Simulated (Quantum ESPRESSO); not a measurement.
## BeS: band-structure run (part 2 of 2)

The same run, continued: BeS (F-43m, 2 atoms in the cell); Kohn-Sham DFT of a periodic cell, LDA, GBRV 1.5 LDA, no spin polarisation (Quantum ESPRESSO 7.5); cutoff 612.26 eV, 9×9×9 k-mesh, fermi-dirac of 0.05 eV. The structure derives from an entry of the Crystallography Open Database.

Geometry of the input (Å; fractional positions):
```
0.0000  2.4250  2.4250
2.4250  0.0000  2.4250
2.4250  2.4250  0.0000
S  0.7500  0.7500  0.7500
Be 0.0000  0.0000  0.0000
```

Output, continued
```
     iteration #  1     ecut=    45.00 Ry     beta= 0.50
     Davidson diagonalization with overlap
     ethr =  1.00E-02,  avg # of iterations =  6.3

     Threshold (ethr) on eigenvalues was too large:
     Diagonalizing with lowered threshold

     Davidson diagonalization with overlap
     ethr =  4.38E-04,  avg # of iterations =  3.0

     total energy              =     -52.24867134 Ry
     estimated scf accuracy    <       0.04468829 Ry

     iteration #  2     ecut=    45.00 Ry     beta= 0.50
     Davidson diagonalization with overlap
     ethr =  4.47E-04,  avg # of iterations =  1.1

     total energy              =     -52.24893629 Ry
     estimated scf accuracy    <       0.00615087 Ry

     iteration #  3     ecut=    45.00 Ry     beta= 0.50
     Davidson diagonalization with overlap
     ethr =  6.15E-05,  avg # of iterations =  4.4

     total energy              =     -52.24934387 Ry
     estimated scf accuracy    <       0.00016314 Ry

     iteration #  4     ecut=    45.00 Ry     beta= 0.50
     Davidson diagonalization with overlap
     c_bands:  1 eigenvalues not converged
     ethr =  1.63E-06,  avg # of iterations =  7.4

     total energy              =     -52.24937837 Ry
     estimated scf accuracy    <       0.00001831 Ry

     iteration #  5     ecut=    45.00 Ry     beta= 0.50
     Davidson diagonalization with overlap
     ethr =  1.83E-07,  avg # of iterations =  2.4

     total energy              =     -52.24938076 Ry
     estimated scf accuracy    <       0.00000022 Ry

     iteration #  6     ecut=    45.00 Ry     beta= 0.50
     Davidson diagonalization with overlap
     ethr =  2.18E-09,  avg # of iterations =  4.7

     total energy              =     -52.24938117 Ry
     estimated scf accuracy    <       0.00000002 Ry

     iteration #  7     ecut=    45.00 Ry     beta= 0.50
     Davidson diagonalization with overlap
     ethr =  1.79E-10,  avg # of iterations =  2.6

     total energy              =     -52.24938117 Ry
     estimated scf accuracy    <          1.6E-09 Ry

     iteration #  8     ecut=    45.00 Ry     beta= 0.50
     Davidson diagonalization with overlap
     ethr =  1.62E-11,  avg # of iterations =  3.2

     End of self-consistent calculation

          k = 0.0000 0.0000 0.0000 (   941 PWs)   bands (ev):

   -91.9058  -8.3342   5.3307   5.3307   5.3307  10.8508  10.8508  10.8508
    10.9901  17.9409

          k = 0.0786 0.0786-0.0786 (   959 PWs)   bands (ev):

   -91.9058  -8.1929   4.3278   5.1665   5.1665  10.7550  11.1414  11.1414
    12.1016  17.3505

          k = 0.1571 0.1571-0.1571 (   965 PWs)   bands (ev):

   -91.9058  -7.7948   2.4582   4.8153   4.8153  10.7284  11.6631  11.6631
    13.9643  16.9343

          k = 0.2357 0.2357-0.2357 (   968 PWs)   bands (ev):

   -91.9057  -7.2407   0.7276   4.4909   4.4909  10.6989  11.8369  11.8369
    15.4870  17.7384

          k = 0.3143 0.3143-0.3143 (   972 PWs)   bands (ev):

   -91.9057  -6.7812  -0.3575   4.3086   4.3086  10.6750  11.7558  11.7558
    16.1778  19.4498

          k = 0.1571 0.0000-0.0000 (   958 PWs)   bands (ev):

   -91.9058  -8.1458   4.5297   4.8396   4.8396  10.4379  11.6222  11.6222
    11.9896  16.2702

          k = 0.2357 0.0786-0.0786 (   966 PWs)   bands (ev):

   -91.9058  -7.8329   3.0411   4.4130   4.6370  10.5010  11.8508  12.3352
    13.1122  15.9047

          k = 0.3143 0.1571-0.1571 (   976 PWs)   bands (ev):

   -91.9058  -7.3247   1.3159   4.1001   4.2559  10.7405  11.9845  12.6436
    13.8750  17.2305

          k = 0.3928 0.2357-0.2357 (   987 PWs)   bands (ev):

   -91.9057  -6.8107   0.0266   3.8618   3.9952  10.8330  11.9025  12.4720
    15.2495  18.4244

          k =-0.2357-0.3928 0.3928 (   986 PWs)   bands (ev):

   -91.9057  -6.6358  -0.3482   3.6087   4.1147  10.9684  11.8638  12.2337
    16.2522  18.7197

          k =-0.1571-0.3143 0.3143 (   982 PWs)   bands (ev):

   -91.9057  -6.9657   0.3802   3.5740   4.4230  11.1588  11.9869  12.0810
    15.4138  17.1089

          k =-0.0786-0.2357 0.2357 (   969 PWs)   bands (ev):

   -91.9058  -7.5097   1.8483   3.7998   4.8286  11.2297  11.7938  12.0921
    14.0974  16.0294

          k =-0.0000-0.1571 0.1571 (   967 PWs)   bands (ev):

   -91.9058  -7.9654   3.4357   4.3675   5.1536  11.0380  11.2876  11.6668
    13.0624  16.2772

          k = 0.3143 0.0000-0.0000 (   982 PWs)   bands (ev):

   -91.9058  -7.6158   2.9790   3.9155   3.9155   9.7944  12.1254  13.3712
    13.3712  15.8562

          k = 0.3928 0.0786-0.0786 (   985 PWs)   bands (ev):

   -91.9058  -7.1926   1.7991   3.4918   3.5573   9.7944  11.8479  13.8058
    14.0788  17.4360

          k = 0.4714 0.1571-0.1571 (   988 PWs)   bands (ev):

   -91.9057  -6.7043   0.6309   2.9046   3.4409  10.0106  12.7098  13.8280
    14.0626  19.0827

          k =-0.1571-0.4714 0.4714 (   978 PWs)   bands (ev):

   -91.9057  -6.4256   0.0659   2.4048   3.5881  10.2640  13.4332  13.7025
    14.8814  17.8994

          k =-0.0786-0.3928 0.3928 (   986 PWs)   bands (ev):

   -91.9057  -6.5885   0.3827   2.2153   3.9618  10.7381  13.2651  13.3886
    15.3527  16.9548

          k =-0.0000-0.3143 0.3143 (   987 PWs)   bands (ev):

   -91.9058  -7.0487   1.1982   2.6183   4.4509  11.3117  12.5708  12.9503
    14.0825  15.8744

          k = 0.4714 0.0000-0.0000 (  1002 PWs)   bands (ev):

   -91.9058  -6.8778   1.4634   3.1355   3.1355   8.9806  10.8077  15.4763
    15.4763  18.0901

          k = 0.5500 0.0786-0.0786 (   988 PWs)   bands (ev):

   -91.9057  -6.4904   0.8166   2.5423   2.9604   9.0179  10.8784  15.9596
    16.0065  19.5544

          k =-0.0786-0.5500 0.5500 (   984 PWs)   bands (ev):

   -91.9057  -6.2302   0.5816   1.6260   3.0682   9.4322  12.2283  15.6535
    15.9369  18.2288

          k =-0.0000-0.4714 0.4714 (   981 PWs)   bands (ev):

   -91.9057  -6.2769   0.7148   1.1906   3.4349   9.9951  14.2249  14.7171
    15.6936  16.1975

          k = 0.6285 0.0000-0.0000 (   986 PWs)   bands (ev):

   -91.9057  -6.2625   0.4444   2.7121   2.7121   8.3237  10.1868  17.4559
    17.4559  20.2027

          k =-0.0000-0.6285 0.6285 (   977 PWs)   bands (ev):

   -91.9057  -6.1542   0.3930   2.1938   2.7508   8.6736  10.6017  17.2838
    17.5071  19.3944

          k = 0.3143 0.1571-0.0000 (   975 PWs)   bands (ev):

   -91.9058  -7.4622   2.1653   3.4717   4.4238  10.6404  12.3169  12.8638
    13.2174  16.3573

          k = 0.3928 0.2357-0.0786 (   985 PWs)   bands (ev):

   -91.9057  -6.9552   0.9380   2.9439   4.0215  11.0698  12.0529  13.3774
    13.8905  17.3216

          k =-0.2357-0.3928 0.5500 (   978 PWs)   bands (ev):

   -91.9057  -6.5460   0.0467   2.7983   3.6814  11.2181  11.7198  13.8299
    15.1875  17.5134

          k = 0.4714 0.1571-0.0000 (   985 PWs)   bands (ev):

   -91.9057  -6.7769   1.1641   2.7123   3.2609   9.9123  11.5798  13.9030
    15.4600  18.2618

          k =-0.1571-0.4714 0.6285 (   986 PWs)   bands (ev):

   -91.9057  -6.3888   0.5996   2.1081   2.9446  10.3744  12.4326  13.6811
    16.0017  17.8332

          k =-0.0786-0.3928 0.5500 (   984 PWs)   bands (ev):

   -91.9057  -6.2767   0.4755   1.6844   3.0687  10.7817  12.8856  14.6588
    15.4334  16.3111

          k = 0.0000-0.3143 0.4714 (   989 PWs)   bands (ev):

   -91.9057  -6.5299   0.7146   1.8901   3.5159  11.3605  12.2128  13.7390
    15.3975  16.9554

          k =-0.0786-0.5500 0.7071 (   985 PWs)   bands (ev):

   -91.9057  -6.2262   0.5718   2.3045   2.4396   9.3267  11.0099  15.7739
    17.1608  19.0605

          k =-0.0000-0.4714 0.6285 (   987 PWs)   bands (ev):

   -91.9057  -6.1386   0.7651   1.4331   2.5706  10.0797  12.2957  15.1361
    15.7340  18.3177

          k =-0.0786-0.3928 0.7071 (   985 PWs)   bands (ev):

   -91.9057  -6.1612   0.8776   1.5136   2.2551  11.4180  12.6940  13.5576
    15.1195  18.1940

     the Fermi energy is     6.5642 ev

!    total energy              =     -52.24938117 Ry
     estimated scf accuracy    <          1.5E-11 Ry
     smearing contrib. (-TS)   =      -0.00000000 Ry
     internal energy E=F+TS    =     -52.24938117 Ry

     The total energy is F=E-TS. E is the sum of the following terms:
     one-electron contribution =     -16.67462328 Ry
     hartree contribution      =       7.92576154 Ry
     xc contribution           =     -13.28769163 Ry
     ewald contribution        =     -30.21282779 Ry

     convergence has been achieved in   8 iterations

     Forces acting on atoms (cartesian axes, Ry/au):

     atom    1 type  1   force =    -0.00000000   -0.00000000    0.00000000
     atom    2 type  2   force =     0.00000000    0.00000000   -0.00000000

     Total force =     0.000000     Total SCF correction =     0.000000

     Computing stress (Cartesian axis) and pressure

          total   stress  (Ry/bohr**3)                   (kbar)     P=      -31.89
  -0.00021675  -0.00000000  -0.00000000          -31.89       -0.00       -0.00
  -0.00000000  -0.00021675   0.00000000           -0.00      -31.89        0.00
  -0.00000000   0.00000000  -0.00021675           -0.00        0.00      -31.89

=------------------------------------------------------------------------------=
   JOB DONE.
=------------------------------------------------------------------------------=
```

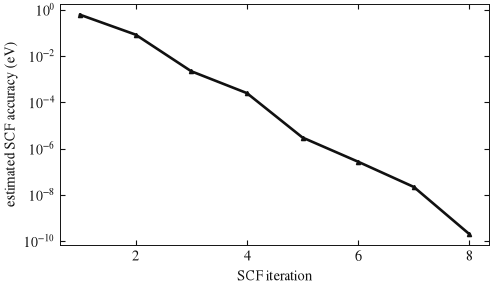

Convergence of the self-consistent field: estimated SCF accuracy against the iteration. The field takes 8 iterations in all.

Timing: the LDA band structure behind this (2 atoms in its input) took 16 s on 2 MPI ranks of Intel Xeon Platinum 8259CL (Skylake/Cascade Lake). The host was shared, so the time is rough.
